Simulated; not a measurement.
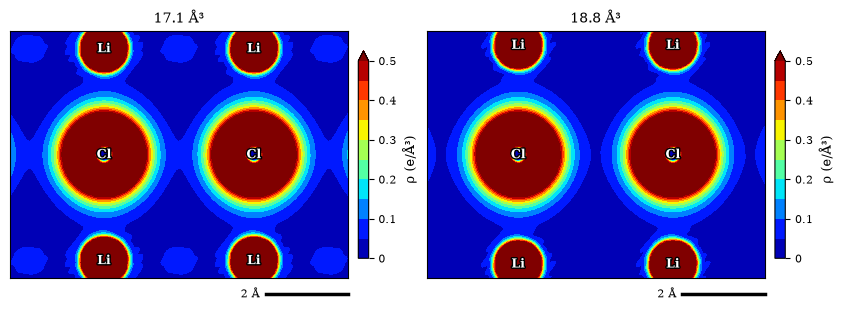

LiCl. The valence electron density of cells scaled evenly to different volumes (given per atom above each panel), on the (11̄0) plane of each (indices in the axes of the cell below), at one length scale and on one colour scale.

The calculation used DFT PBE, scalar-relativistic, plane waves, PAW.

Core electrons are frozen (PAW), and the valence fields are smoothed inside the atomic spheres.

The largest cell:

```
Li Cl
1.0
     0.00000    2.65826    2.65826
     2.65826    0.00000    2.65826
     2.65826    2.65826    0.00000
Li Cl
1 1
Direct
  0.00000 0.00000 0.00000
  0.50000 0.50000 0.50000
```

| volume (Å³/atom) | Li–Cl contact in the plane (Å) | ρ at its midpoint (e/Å³) | pressure (GPa) | gap on the mesh (eV) | 
| --- | --- | --- | --- | --- |
| 17.08 | 2.575 | 0.212 | 0.0 | 6.26 | 
| 17.59 | 2.601 | ? | ? | ? | 
| 18.78 | 2.658 | 0.181 | −2.5 | 5.76 | 

### Estimate the missing row, and compare with the calculation.

Over the known rows ln ρ falls by 1.90 per Å of Li–Cl distance (the line through the two), which gives 0.202 e/Å³ at 2.601 Å; the calculation gives 0.202 e/Å³. For the pressure, a straight line in volume between the neighbouring rows gives −0.8 GPa; the calculation gives −0.9. For the gap on the mesh, a straight line in volume between the neighbouring rows gives 6.11 eV; the calculation gives 6.10.

Wall time of the runs with 2 atoms in the input: PBE single point (2 runs), 0.94 to 0.99 s each; PBE cell relaxation, 2.7 s. They ran on one thread of Arm Neoverse V2. Launch command: `dft run input.yaml --threads 1 --pin off --max-ram 2560MiB --backend cpu --events-out ev --progress --plain --runs-dir out`. The times give a sense of scale, and aren't a controlled comparison. The hosts were shared, so the times are rough. The program was a development build.
